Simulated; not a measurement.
**A Fermi-surface study of NbRu₃ (Pm-3m)**

```cif
data_structure
_symmetry_space_group_name_H-M 'P 1'
_symmetry_Int_Tables_number 1
_cell_length_a 3.8800
_cell_length_b 3.8800
_cell_length_c 3.8800
_cell_angle_alpha 90.000
_cell_angle_beta 90.000
_cell_angle_gamma 90.000
_cell_volume 58.41
loop_
_atom_site_label
_atom_site_type_symbol
_atom_site_fract_x
_atom_site_fract_y
_atom_site_fract_z
_atom_site_occupancy
Nb1 Nb 0.00000 0.00000 0.00000 1
Ru1 Ru 0.00000 0.50000 0.50000 1
Ru2 Ru 0.50000 0.00000 0.50000 1
Ru3 Ru 0.50000 0.50000 0.00000 1
```

Level of theory: DFT PBE, scalar-relativistic, plane waves, PAW; levels and slopes on a dense k mesh at the converged density. No spin polarisation. Mesh 30×30×30, interpolated with the band slopes. The geometry was not relaxed.

### 1. The sheets

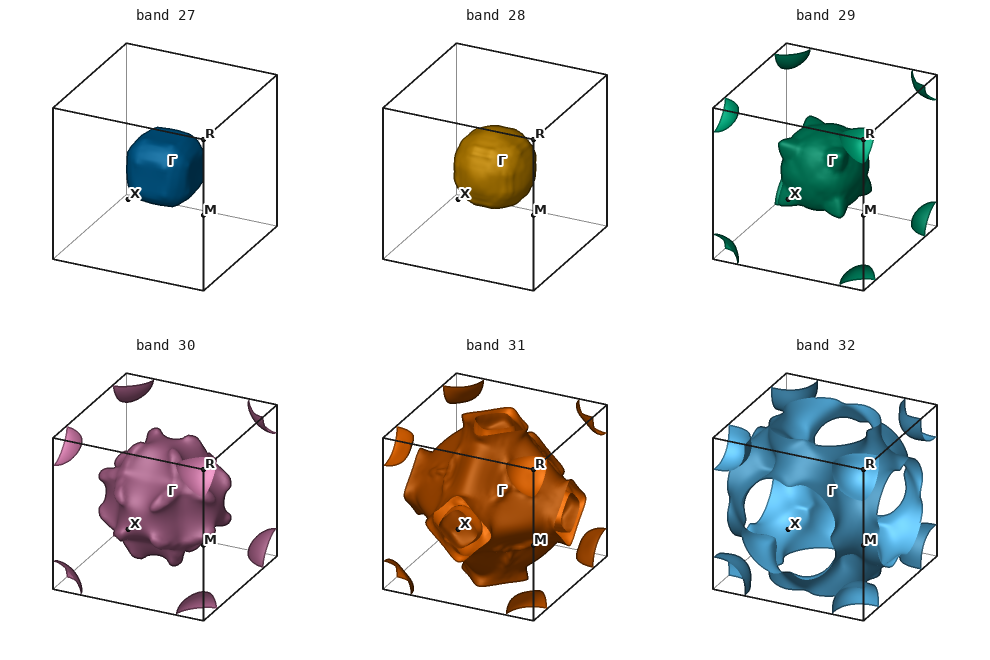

Fermi surface of this crystal. Each panel holds one band. The brighter face of a sheet looks towards empty states.

**Summarise the topology of this Fermi surface.**

Six bands cross the Fermi level; this is a three-dimensional metal. One further band (33) only grazes it, and is left out of the picture of the sheets.

Band 27: one hole pocket centred at Γ (5.4 % of the zone).
Band 28: one hole pocket centred at Γ (6.7 % of the zone).
Band 29: one hole pocket centred at Γ (8.2 % of the zone) and one hole pocket centred at R (1.6 % of the zone).
Band 30: one hole pocket centred at Γ (19 % of the zone) and one hole pocket centred at R (2.2 % of the zone).
Band 31: three electron pockets centred at X (each 0.93 % of the zone), one hole pocket centred at R (2.5 % of the zone) and an open network that joins neighbouring zones in all directions (the band is filled at M and X and empty at Γ and R).
Band 32: one hole pocket centred at R (5.4 % of the zone) and an open network that joins neighbouring zones in all directions (the band is filled at M and empty at Γ, R and X).
A pocket cut by a face of the zone is counted once with the part on the opposite face.
The shape of the surface of band 31 changes its kind within 0.04 eV of this level, so small parts may appear, vanish, join or separate.

**How large are the density of states and the plasma frequency?**

The density of states at the Fermi level is 4.2 states/eV per primitive cell. The intraband plasma frequency is 7.6 eV in all directions.

### 2. Weight on the atoms

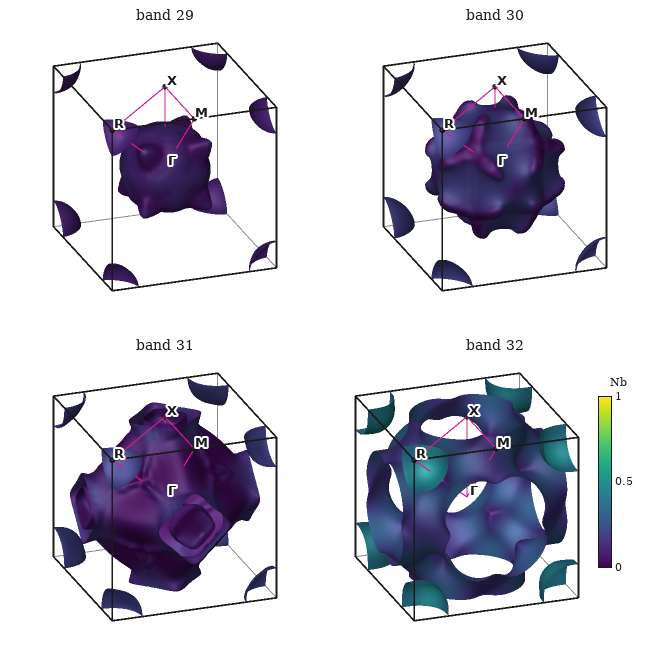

Fermi surface of this crystal (the four sheets of greatest area among six bands), coloured by the weight of the states on Nb (Voronoi cells).

**On which elements do the states at the Fermi level lie?**

Band 29: Ru (91 %) and Nb (9 %). Band 30: Ru (86 %) and Nb (14 %). Band 31: Ru (92 %) and Nb (8 %). Band 32: Ru (75 %) and Nb (25 %).

### 3. Cuts and bands

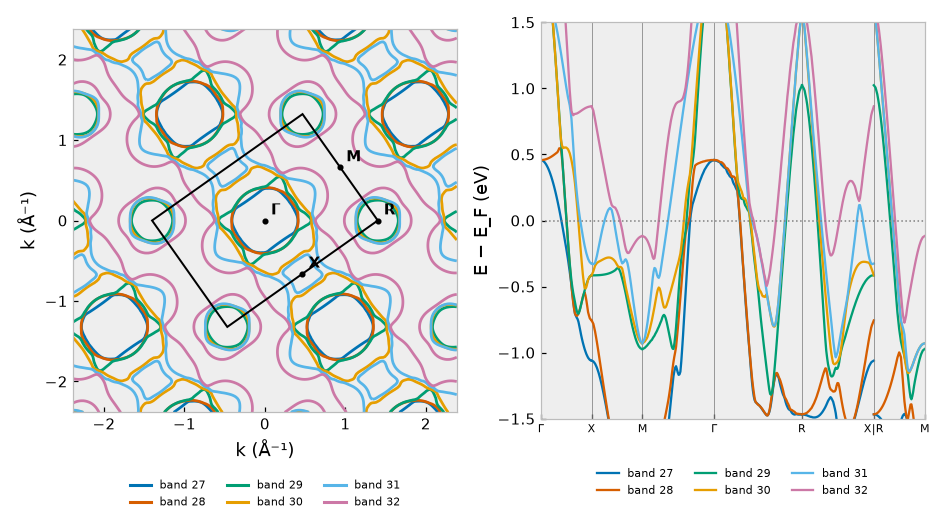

This crystal: cut through the Fermi surface in the plane through Γ, R and M, and the bands that cross the Fermi level.

**Give each band's level at the labelled points, in eV from the Fermi level.**

| band | Γ | R | M | X |
| --- | --- | --- | --- | --- |
| band 27 | +0.46 | −1.47 | below | −1.06 |
| band 28 | +0.46 | −1.47 | below | −0.76 |
| band 29 | above | +1.02 | −0.97 | −0.41 |
| band 30 | above | above | −0.93 | −0.41 |
| band 31 | above | above | −0.93 | −0.33 |
| band 32 | above | above | −0.12 | +0.86 |

Negative values are filled states; "above" and "below" lie outside the plotted window.

Spin-orbit coupling is left out; with Nb and Ru it can split, shift or remove sheets. A band edge lies within 0.03 eV of the Fermi level, so pockets and density of states there aren't settled. Necks and pockets thinner than about two mesh steps aren't resolved, so separate pockets may in truth be joined.

Cost: 74 s on 1 thread of Arm Neoverse V1, with other jobs on the host, peak memory 0.94 GiB.
